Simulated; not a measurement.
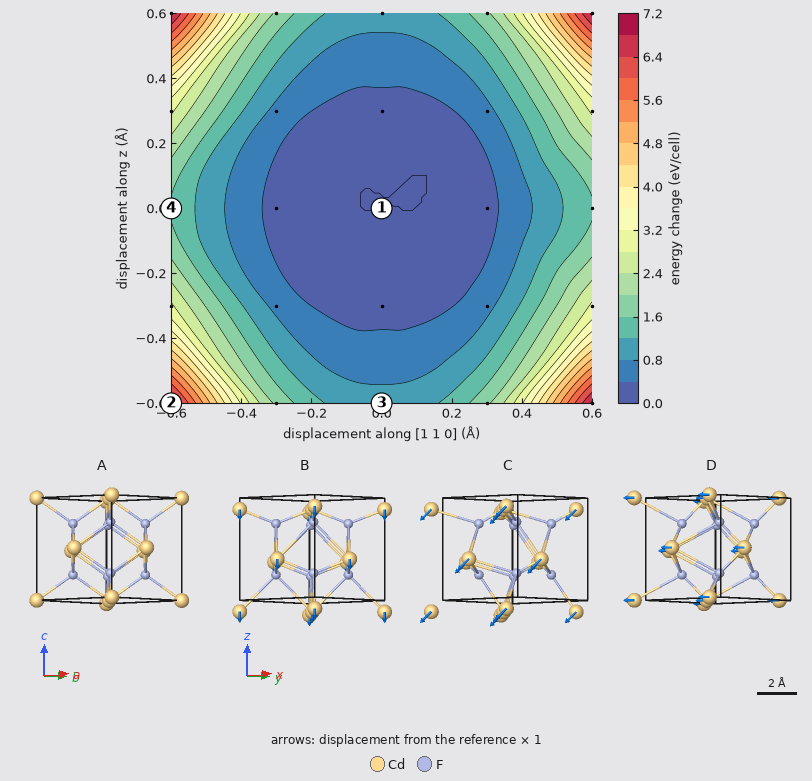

Energy scan for a crystal of CdF$_{2}$ (Fm-3m), in which the Cd atom (one in each cell of 3 atoms) is moved over the plane of the Cartesian directions [1 1 0] and z, all else fixed. The map is interpolated between the computed points (dots). The frames are shuffled; each belongs to one numbered point. The picture is a ball-and-stick view of the conventional cell (4 times the calculation's cell), seen nearly along the normal of the scanned plane. Blue arrows: displacements from the reference. Lengths and directions refer to the drawn axes.

These are results of an electronic-structure code, DFT PBE, scalar-relativistic, plane waves, PAW, not measurements. Set-up: plane-wave cutoff 420 eV; k-point mesh 8 × 8 × 8; occupations gaussian; smearing width 0.05 eV; no spin polarisation. Energies (free energies at the smearing named) are counted from the cell as listed in its source, which wasn't relaxed.

**Which frame belongs to which numbered point?**

Point 1 is frame A, at (0.00, 0.00) and 0.00 eV/cell; 2 is frame C, at (−0.60, −0.60) and 6.88 eV/cell; 3 is frame B, at (0.00, −0.60) and 0.94 eV/cell; 4 is frame D, at (−0.60, 0.00) and 1.57 eV/cell. In pairs of (displacement along [1 1 0] (Å); displacement along z (Å)): the lowest computed point lies at (0.00, 0.00) (0.00 eV/cell), the highest at (−0.60, −0.60), (0.60, 0.60), (0.60, −0.60), (−0.60, 0.60) (6.88 eV/cell).  Over the ranges scanned the energy rises more along the first axis, the displacement along [1 1 0].

Run times: 9 of the runs behind this (PBE single point; inputs of 3 atoms) took 1.8 to 11 s of wall time each (median 6.3 s), on one thread of Arm Neoverse V1. Launch command: `dft run input.yaml --threads 1 --pin off --max-ram 2560MiB --backend cpu --events-out ev --progress --plain --runs-dir out`. The hosts were shared, so the times are rough. The program was a development build.
